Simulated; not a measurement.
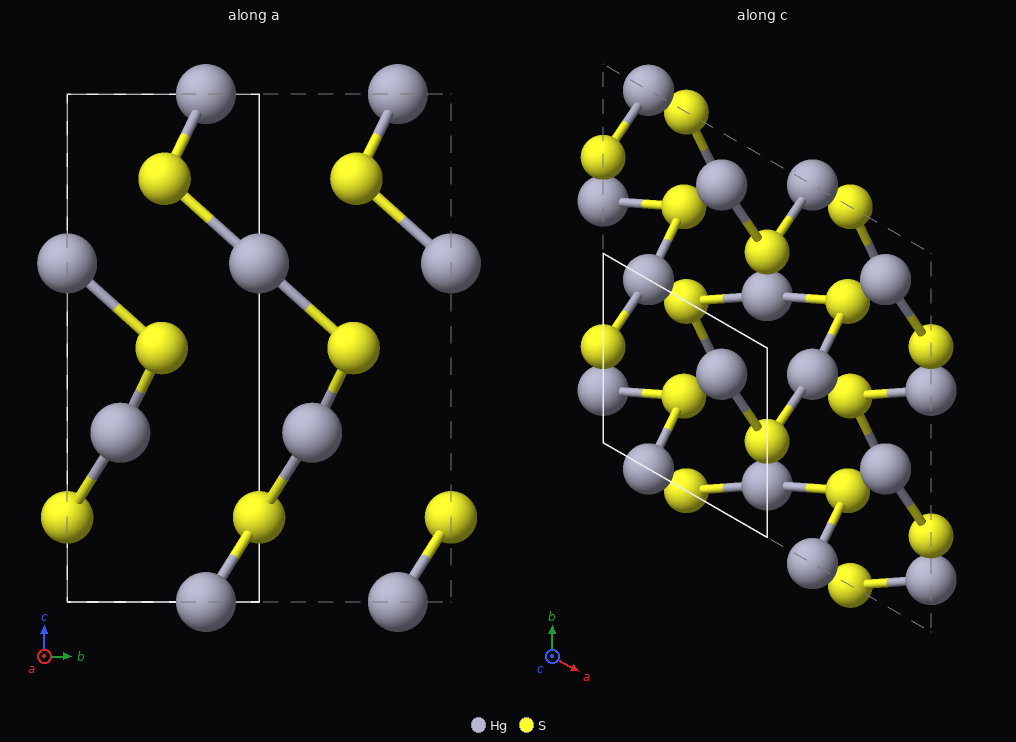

We look at a ball-and-stick model of the crystal along the a axis and along the c axis. The solid box is one conventional unit cell, and 2×2×1 cells are shown.

HgS, space group P3_221 (No. 154), a = 4.16 Å, b = 4.16 Å, c = 9.54 Å, α = 90.00°, β = 90.00°, γ = 120.00°.

Calculation details: DFT, PBE with spin-orbit coupling, plane waves, PAW; plane waves up to 420 eV, a 12×12×4 grid in reciprocal space, no moments seeded, so the run stays non-magnetic, spinor wavefunctions.

Question: What is the band gap, if any?

Answer: A semiconductor at this level, with a gap of 1.36 eV, indirect; the smallest direct gap is 1.42 eV.

Question: What is the computed pressure?

Answer: The computed pressure is 2.4 GPa (compressed: it would expand).

Provenance: a structure listed in the Materials Project. Earlier steps of the study may have refined or changed the cell and positions. An electronic-structure calculation with the program was run on it.

Cost: the run behind this (6 atoms in its input) took 9.9 s of wall time on one NVIDIA H100 GPU, with 2 threads of AMD EPYC 7R13 (Zen 3). The host was shared, so the time is rough. The program was a development build.
